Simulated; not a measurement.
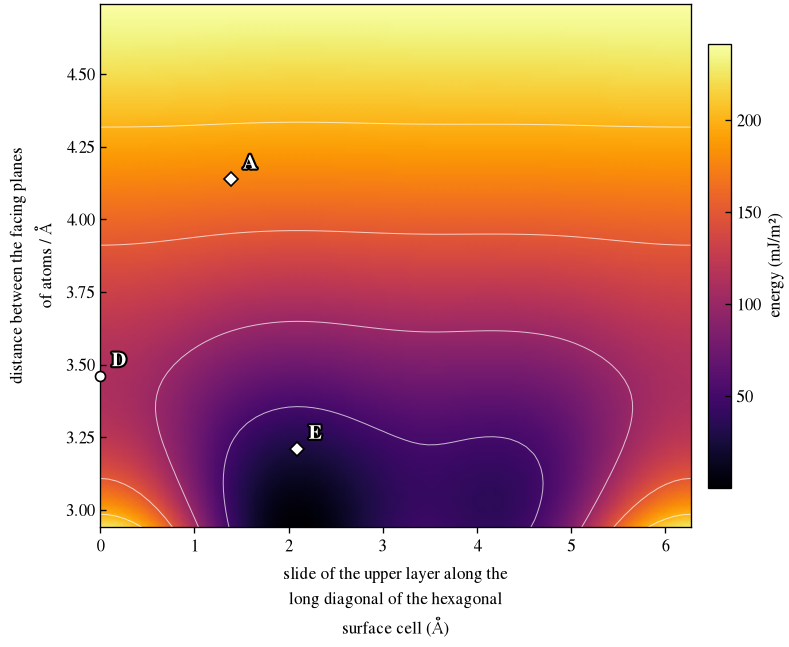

A bilayer of two HfS₂ sheets (1T type) (6 atoms in the cell). 
- The upper layer of a bilayer is slid along a line and lifted, both layers rigid.
- Coordinates scanned: (1) slide of the upper layer along the long diagonal of the hexagonal surface cell, from S4 above S3; (2) distance between the facing planes of atoms.
- The grid has 9 × 6 points.
- Points are written as (first, second).
- Energies are in mJ/m², from the lowest grid point.
- Theory: DFT PBE+D3(BJ), scalar-relativistic, plane waves, PAW. Settings: cutoff 420 eV, k-mesh 9×9×1, gaussian smearing 0.05 eV, no spin polarisation.

The picture shows a smooth colour map with a few white contour lines, lettered points. Between grid points the surface is interpolated.

Is D the lowest point of the computed grid?

Answer. No. D lies 112 mJ/m² above the lowest grid point, which is at (2.09 Å, 2.94 Å).

What kind of point is each of A, D: minimum, saddle, maximum or slope?

Answer. A: on a slope; D: saddle point. (In these two coordinates alone; a stationary point may lie a little off the grid point.)

PAW datasets: the set soft_1.

Run time: the run behind this (6 atoms in its input) took 31 min on one thread of Arm Neoverse V1. The command was `dft run input.yaml --threads 1 --pin off --max-ram 3072MiB --backend cpu --events-out ev --progress --plain --runs-dir out`. The host was shared with other jobs. The program was a development build.
